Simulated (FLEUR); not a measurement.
# Energy of InTe along an even scaling of the cell

System: InTe (Fm-3m, 2 atoms in the cell).
Method: Kohn-Sham DFT of a periodic cell, PBEsol, all-electron, no spin polarisation (FLEUR MaX-R8.1 (later development tree)).

The 7 runs differ only in the geometry, by an even scaling of the cell at fixed fractional positions. The structure derives from an entry of the Crystallography Open Database.

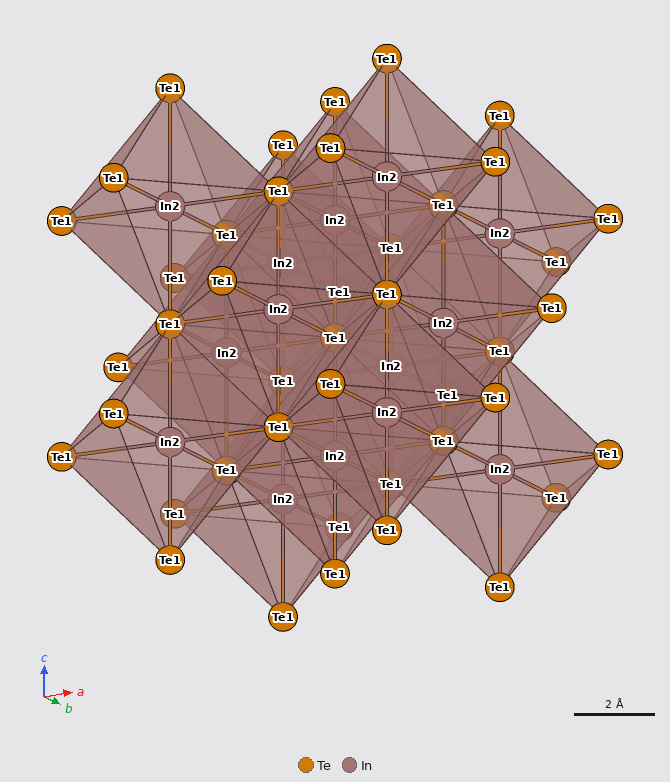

Figure 1. The structure of run 4 (polyhedral view of the cell 4 times as large as that of the calculation, set on its symmetry axes, seen at an oblique angle; polyhedra are completed across the faces of the cell; atoms are numbered from 1 in the order of the input).

### Input of run 4
```
<?xml version="1.0" encoding="UTF-8" standalone="no"?>
<fleurInput fleurInputVersion="0.39">
   <comment>
      InTe                                                                                                
   </comment>
   <calculationSetup>
      <cutoffs Kmax="4.1" Gmax="12.7" GmaxXC="12.7" numbands="0"/>
      <scfLoop itmax="60" minDistance="0.00001" maxIterBroyd="15" imix="Anderson" alpha="0.05" precondParam="0.0" spinf="2.0" sdNocoIR="T"/>
      <coreElectrons ctail="T" frcor="F" kcrel="0" coretail_lmax="0"/>
      <xcFunctional name="PBEs" relativisticCorrections="F"/>
      <magnetism jspins="1"/>
      <soc l_soc="F" theta="0.0" phi="0.0" spav="F"/>
      <expertModes spex="0" secvar="F"/>
      <geometryOptimization l_f="F" forcealpha="1.0" forcemix="BFGS" epsdisp="0.00001" epsforce="0.00001"/>
      <ldaU l_linMix="F" mixParam="0.05" spinf="1.0"/>
   </calculationSetup>
   <cell>
      <bzIntegration valenceElectrons="43.0" mode="hist" fermiSmearingEnergy="0.00183747">
         <kPointListSelection listName="default-1"/>
         <!-- k-points included here -->
         <xi:include xmlns:xi="http://www.w3.org/2001/XInclude" href="kpts.xml"> </xi:include>
      </bzIntegration>
      <!-- symmetry operations included here -->
      <xi:include xmlns:xi="http://www.w3.org/2001/XInclude" href="sym.xml"> </xi:include>
      <bulkLattice scale="1.0">
         <bravaisMatrix>
            <row-1>    0.0000000000000000     5.8203564637679994     5.8203564637679994</row-1>
            <row-2>    5.8203564637679994     0.0000000000000000     5.8203564637679994</row-2>
            <row-3>    5.8203564637679994     5.8203564637679994     0.0000000000000000</row-3>
         </bravaisMatrix>
      </bulkLattice>
   </cell>
   <atomSpecies>
      <species name="Tellurium (Te)" element="Te" atomicNumber="52">
         <mtSphere radius="2.61" gridPoints="879" logIncrement="0.015"/>
         <atomicCutoffs lmax="10" lnonsphr="10"/>
         <electronConfig flipSpins="F">
            <coreConfig>(1s1/2) (2s1/2) (2p1/2) (2p3/2) (3s1/2) (3p1/2) (3p3/2) (4s1/2) (3d3/2) (3d5/2)</coreConfig>
            <valenceConfig>(4p1/2) (4p3/2) (5s1/2) (4d3/2) (4d5/2) (5p1/2) (5p3/2)</valenceConfig>
            <stateOccupation state="(5p1/2)" spinUp="0.666667" spinDown="0.666667"/>
            <stateOccupation state="(5p3/2)" spinUp="1.333333" spinDown="1.333333"/>
         </electronConfig>
         <energyParameters s="5" p="5" d="5" f="4"/>
         <lo type="SCLO" l="1" n="4" eDeriv="0"/>
         <lo type="SCLO" l="1" n="4" eDeriv="1"/>
         <lo type="SCLO" l="2" n="4" eDeriv="0"/>
         <lo type="SCLO" l="2" n="4" eDeriv="1"/>
         <lo type="SCLO" l="0" n="5" eDeriv="2"/>
         <lo type="SCLO" l="3" n="4" eDeriv="2"/>
      </species>
      <species name="Indium (In)" element="In" atomicNumber="49">
         <mtSphere radius="2.61" gridPoints="879" logIncrement="0.015"/>
         <atomicCutoffs lmax="10" lnonsphr="10"/>
         <electronConfig flipSpins="F">
            <coreConfig>(1s1/2) (2s1/2) (2p1/2) (2p3/2) (3s1/2) (3p1/2) (3p3/2) (3d3/2) (3d5/2)</coreConfig>
            <valenceConfig>(4s1/2) (4p1/2) (4p3/2) (5s1/2) (4d3/2) (4d5/2) (5p1/2) (5p3/2)</valenceConfig>
            <stateOccupation state="(5p1/2)" spinUp="0.166667" spinDown="0.166667"/>
            <stateOccupation state="(5p3/2)" spinUp="0.333333" spinDown="0.333333"/>
         </electronConfig>
         <energyParameters s="5" p="5" d="4" f="4"/>
         <lo type="SCLO" l="0" n="4" eDeriv="0"/>
         <lo type="SCLO" l="1" n="4" eDeriv="0"/>
         <lo type="SCLO" l="1" n="4" eDeriv="1"/>
         <lo type="SCLO" l="2" n="4" eDeriv="2"/>
         <lo type="SCLO" l="3" n="4" eDeriv="2"/>
      </species>
   </atomSpecies>
   <atomGroups>
      <atomGroup species="Tellurium (Te)">
         <relPos label="                   1">1.000/2.000 1.000/2.000 1.000/2.000</relPos>
         <force calculate="T" relaxXYZ="TTT"/>
      </atomGroup>
      <atomGroup species="Indium (In)">
         <relPos label="                   2">.0000000000 .0000000000 .0000000000</relPos>
         <force calculate="T" relaxXYZ="TTT"/>
      </atomGroup>
   </atomGroups>
   <output dos="F" band="F" slice="F">
      <checks vchk="F" cdinf="F"/>
      <bandDOS minEnergy="-.5*Htr" maxEnergy="0.5*Htr" sigma="0.015" storeEVData="T"/>
      <vacuumDOS vacdos="F" integ="F" star="F" nstars="0" locx1="0.0" locy1="0.0" locx2="0.0" locy2="0.0" nstm="0" tworkf="0.0"/>
      <unfoldingBand unfoldBand="F" supercellX="1" supercellY="1" supercellZ="1"/>
      <plotting iplot="0" polar="F">
         <plot TwoD="T" vec1="  1.0  0.0  0.0" vec2="  0.0  1.0  0.0" vec3="  0.0  0.0  1.0" zero="  0.0  0.0  0.0" file="plot"/>
      </plotting>
      <chargeDensitySlicing numkpt="0" minEigenval="0.0" maxEigenval="0.0" nnne="0" pallst="F"/>
      <specialOutput eonly="F"/>
      <moessbauerParams electricFieldGradient="T" isomerShift="T" coreHyperfine="T" valenceHyperfine="T"/>
      <magneticCircularDichroism mcd="F" energyLo="-10.0" energyUp="0.0"/>
   </output>
  <!-- We include the file relax.xml here to enable relaxations (see documentation) -->
  <xi:include xmlns:xi="http://www.w3.org/2001/XInclude" href="relax.xml"> <xi:fallback/> </xi:include>
</fleurInput>
```

Command:
```bash
inpgen -f crystal.txt -profile fastHighL; fleur_MPI
```

Run 2 has the same physical settings and fractional positions; its lattice vectors (Å) are:
```
   0.000000    3.038373    3.038373
   3.038373    0.000000    3.038373
   3.038373    3.038373    0.000000
```

### Results, with one run withheld

```tsv
run	volume per atom (Å³)	free energy per atom, from the lowest run given (meV)
1	27.465	19.94
2	28.049	?
3	28.634	2.46
4	29.218	0.00
5	29.802	1.11
6	30.387	5.36
7	30.971	12.45
```

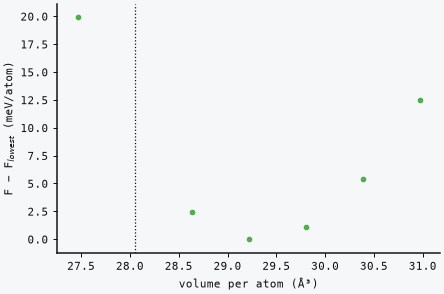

Figure 2. Free energy per atom of the runs given; the dotted line marks run 2.

Fit the runs given and predict run 2.

A cubic polynomial in V^(−2/3) (the Birch–Murnaghan form), fitted to the 6 runs given, misses them by at most 0.01 meV per atom. With x = V^(−2/3) − 0.10504 Å⁻², it reads F = −0.03663 − 234.03 x + 8.9151e+05 x² + 4.0098e+06 x³ (meV per atom). At run 2 it gives 8.95 meV per atom, and the run itself gives 8.93. The fit has its minimum at 29.319 Å³ per atom, where V d²F/dV² gives 48 GPa: the bulk modulus at this level, since symmetry fixes the shape and the positions.

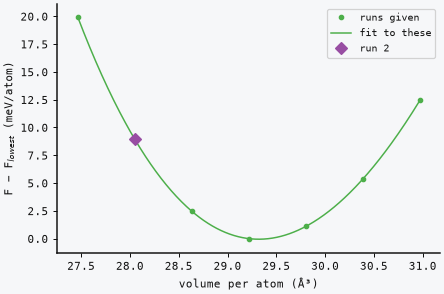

Figure 3. The fit and the withheld run.

### Output (run 2)
```
Welcome to FLEUR        (www.flapw.de)
      MaX-Release 8.1          (www.max-centre.eu)

 ========== k-point set info ==========
 Selected k-point list: default-1
 k-point list type: mesh
 8 x 8 x 8
 Number of k points: 29

 ------------Calculation Setup---------------------------
 Number of MPI-tasks      :            1
 Number of PE/node        :            1
 Number of OMP-threads    :            1
 Most efficient MPI parallelization for:
           1          29
 Additional eigenvalue parallelization possible
 Number of basis functions:          543
 Approximate size of matrices (H+S) per k-point:         0.004 GB
 --------------------------------------------------------

 Iteration:     1   Distance:       4.91447826 me/bohr^3

 Iteration:     2   Distance:       4.59412768 me/bohr^3

 Iteration:     3   Distance:       2.06734575 me/bohr^3

 Iteration:     4   Distance:       0.55416682 me/bohr^3

 Iteration:     5   Distance:       0.48048883 me/bohr^3

 Iteration:     6   Distance:       0.05265727 me/bohr^3

 Iteration:     7   Distance:       0.01646725 me/bohr^3

 Iteration:     8   Distance:       0.00662486 me/bohr^3

 Iteration:     9   Distance:       0.00204597 me/bohr^3

 Iteration:    10   Distance:       0.00056127 me/bohr^3

 Iteration:    11   Distance:       0.00029256 me/bohr^3

 Iteration:    12   Distance:       0.00002543 me/bohr^3

 Iteration:    13   Distance:       0.00001536 me/bohr^3

 Iteration:    14   Distance:       0.00000243 me/bohr^3

 ********************************************************************
 Run finished successfully
 Stop message:
   all done
 ********************************************************************
```

Wall time of the runs with 2 atoms in the input: PBEsol single point, 52 s; PBEsol equation of state (6 runs), 52 to 60 s each. They ran on one thread of Arm Neoverse V1. The times give a sense of scale, and aren't a controlled comparison. The hosts were shared with other jobs, which can slow a run.
